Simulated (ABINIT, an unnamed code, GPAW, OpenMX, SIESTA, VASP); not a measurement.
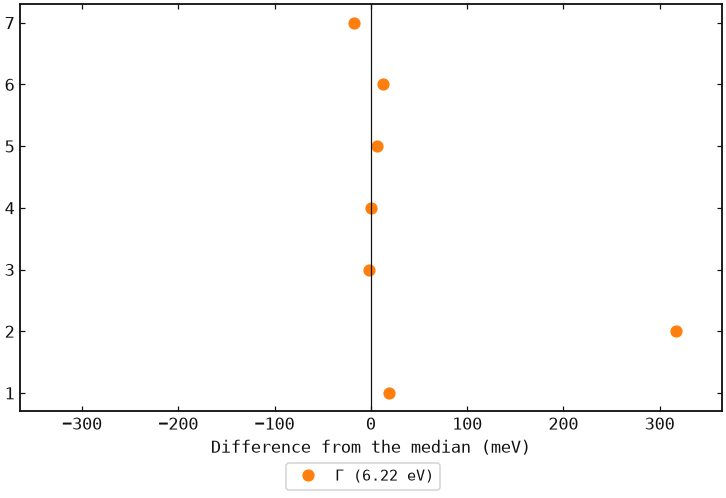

Lowest conduction level at Γ, counted from the valence-band top at Γ, for corundum-type Al$_{2}$O$_{3}$, space group R-3c, 10 atoms in the primitive cell; a = 4.760 Å, c = 12.996 Å (hexagonal axes). Seven runs by six programs used PBE (no spin polarisation, no spin-orbit coupling) on the same cell and 7×7×7 k mesh. The plot shows each result less the median of the plane-wave and all-electron runs, which the legend gives. The cell is at 7 GPa in the unnamed code.

**The programs are ABINIT, the unnamed code, unnamed-code LAPW, GPAW, OpenMX, SIESTA and VASP. Which number lies farthest out, and which program is it likely to be?**

Number 2, off by +317 meV at Γ; it is OpenMX (local basis). The numbers: 1 SIESTA; 2 OpenMX; 3 VASP; 4 the unnamed code; 5 unnamed-code LAPW; 6 GPAW; 7 ABINIT.

The plane-wave and all-electron programs (unnamed code, VASP, GPAW, ABINIT and unnamed-code LAPW) agree within 30 meV at this point.

```
    program          kind  valence electrons  Γ (eV)
     SIESTA   local basis                 48   6.236
     OpenMX   local basis                 48   6.534
       VASP   plane waves                 48   6.215
    unnamed   plane waves                 48   6.217
unnamed-code LAPW  all-electron                  –   6.223
       GPAW   plane waves                 48   6.230
     ABINIT   plane waves                 48   6.200
```

Settings. PseudoDojo 0.4 standard (PBE files), DZP (energy shift 0.003 Ry) basis, Fermi-Dirac smearing of 0.05 eV (SIESTA). OpenMX 2013 PBE set, Al7.0-s2p2d1, O6.0-s2p2d1, grid cutoff 400 Ry, Fermi-Dirac smearing of 0.05 eV (OpenMX 3.8.5). VASP PAW PBE potentials, release 64 (Al, O), 520 eV cutoff, Fermi-Dirac smearing of 0.05 eV (VASP 6.6.1). Unnamed-code PAW, 420 eV cutoff, Fermi-Dirac smearing of 0.05 eV (unnamed code). all-electron LAPW, 7×7×7 k mesh in the self-consistent step, Fermi-Dirac smearing of 0.05 eV (unnamed code). GPAW PAW data sets (gpaw-data 1.2.1), 800 eV cutoff, Fermi-Dirac smearing of 0.05 eV (GPAW). JTH PAW PBE v2.0, 626 eV cutoff, Fermi-Dirac smearing of 0.05 eV (ABINIT).

LDA, GGA and most meta-GGA functionals understate gaps. SIESTA and OpenMX: the basis of atomic orbitals isn't converged, which shifts gaps and empty levels.

Time and hardware: PBE single point in the unnamed code, 2.8 s on 4 threads. The hosts were shared, and the unnamed code was a development build.
